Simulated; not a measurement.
System: CaPb₃, space group Pm-3m (No. 221).

Starting cell:
```
CELL_PARAMETERS angstrom
4.89100 0.00000 0.00000
0.00000 4.89100 0.00000
0.00000 0.00000 4.89100
ATOMIC_POSITIONS crystal
Pb 0.50000 0.50000 0.00000
Pb 0.50000 0.00000 0.50000
Pb 0.00000 0.50000 0.50000
Ca 0.00000 0.00000 0.00000
```

Computed with an electronic-structure code: plane-wave DFT, no spin polarisation; energies at scaled volumes of the given cell, shape and fractions fixed, counted from the fit's minimum, third-order Birch-Murnaghan fit. Level: PBEsol.

- k mesh: 6×6×6
- occupations: Fermi–Dirac
- smearing width: 0.05 eV
- potentials: built-in PAW
- wave cutoff: 420 eV
- density cutoff: 1680 eV

What does the calculation give for the energy and pressure against volume? The volume takes the values 27.50, 28.08, 28.67, 29.25, 29.84, 30.42, 31.01 Å³/atom.

A third-order Birch–Murnaghan fit gives V0 = 28.71 Å³/atom, B0 = 44.4 GPa and B′ = 4.8. The energy is 7.74 meV/atom at volume 27.50 Å³/atom and 21.90 meV/atom at 31.01 Å³/atom; the lowest computed point is at volume 28.67 Å³/atom (0.01 meV/atom). The pressure falls from 2.13 GPa at volume 27.50 Å³/atom to −2.84 GPa at 31.01 Å³/atom, and changes sign near 28.71 Å³/atom.

```tsv
volume (Å³/atom)	energy (meV/atom)	pressure (GPa)
27.50	7.74	2.13
28.08	1.99	1.04
28.67	0.01	0.07
29.25	1.36	-0.79
29.84	5.67	-1.55
30.42	12.61	-2.23
31.01	21.90	-2.84
```

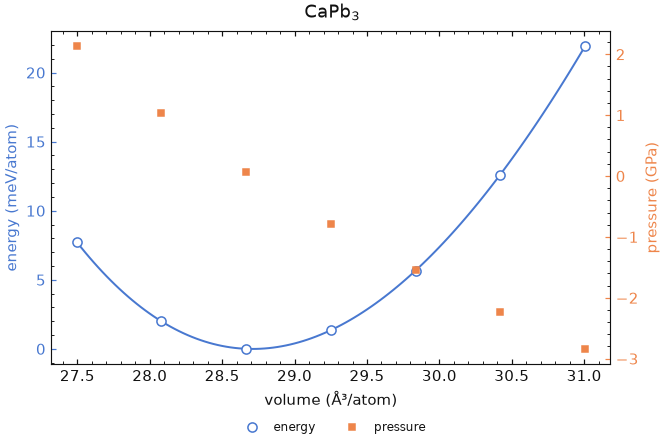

Keep in mind: spin-orbit coupling left out, heavy elements.

Timing: a run of the PBEsol equation of state behind this (4 atoms in its input) took 22 s on one thread of Intel Xeon at 2.3 GHz. The host was shared, so the time is rough. The program was a development build.
